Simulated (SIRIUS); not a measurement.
TiSi$_{2}$

The calculation's input:

```
{
  "control": {
    "processing_unit": "cpu",
    "std_evp_solver_name": "lapack",
    "gen_evp_solver_name": "lapack",
    "verbosity": 2,
    "print_forces": true,
    "ortho_rf": true,
    "use_second_variation": true,
    "rmt_max": 3.0,
    "num_bands_to_print": 24,
    "save_wf": true
  },
  "parameters": {
    "electronic_structure_method": "full_potential_lapwlo",
    "xc_functionals": ["XC_GGA_X_PBE_SOL", "XC_GGA_C_PBE_SOL"],
    "core_relativity": "dirac",
    "valence_relativity": "iora",
    "num_fv_states": 28,
    "smearing": "fermi_dirac",
    "smearing_width": 0.0018374661,
    "pw_cutoff": 20,
    "gk_cutoff": 3.67,
    "lmax_apw": 10,
    "lmax_rho": 8,
    "lmax_pot": 8,
    "num_mag_dims": 0,
    "auto_rmt": 0,
    "ngridk": [12, 12, 12],
    "shiftk": [0, 0, 0],
    "num_dft_iter": 80,
    "energy_tol": 1e-07,
    "density_tol": 1e-05,
    "use_symmetry": true
  },
  "settings": {"tol_ne": 1e-10},
  "iterative_solver": {"type": "exact"},
  "mixer": {"type": "anderson", "beta": 0.5, "max_history": 8},
  "unit_cell": {
    "lattice_vectors": [
      [-2.7833246966, 3.2354567898, 7.9596832842],
      [2.7833246966, -3.2354567898, 7.9596832842],
      [2.7833246966, 3.2354567898, -7.9596832842]
    ],
    "atom_types": ["Si", "Ti"],
    "atom_files": {"Si": "Si.json", "Ti": "Ti.json"},
    "atoms": {
      "Si": [[0.683299, 0.667575, 0.014115], [0.337053, 0.315485, -0.005123]],
      "Ti": [[-0.006372, 0.002443, 0.006293]]
    }
  }
}
```

Command:

```sh
OMP_NUM_THREADS=1 sirius.scf --input=sirius_start.json --output=start.json
OMP_NUM_THREADS=1 sirius.scf --input=sirius.json --output=output.json --task=1
```

Below, planes, directions and counts refer to the conventional cell (a = 2.95 Å, b = 3.42 Å, c = 4.78 Å, α = 110.99°, β = 107.95°, γ = 90.00°).

Space group P1; a cell that goes back to a database of computed crystals (as listed there, or changed since), not necessarily the ambient phase; not relaxed (largest force 0.5 eV/Å).

All numbers below come from SIRIUS 7.12.0, Kohn-Sham DFT of a periodic cell, PBEsol, all-electron FP-LAPW.

**What will maps of the electron density show?**

Ti–Si (2.60 Å): ρ is about 0.3 e/Å³ halfway.
Ti–Si (2.67 Å): ρ is about 0.28 e/Å³ halfway.
Ti–Si (2.71 Å): ρ at the midpoint is about 0.26 e/Å³.

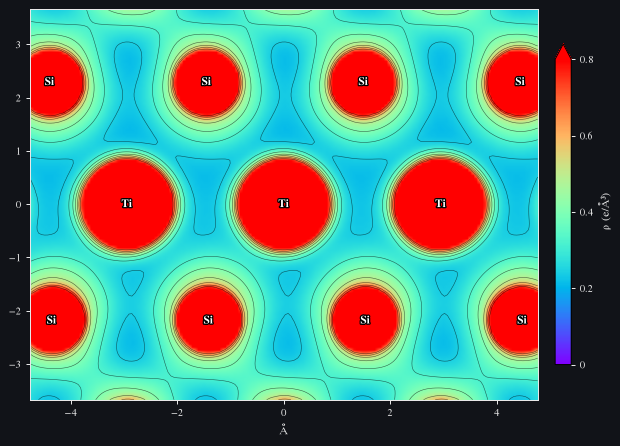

Computed electron density on the (011) plane of the conventional cell. 

Timing: the PBEsol single point behind this (3 atoms in its input) needed 18 min (wall time) on one thread of Arm Neoverse V1. The host was shared with other jobs, which can slow a run.
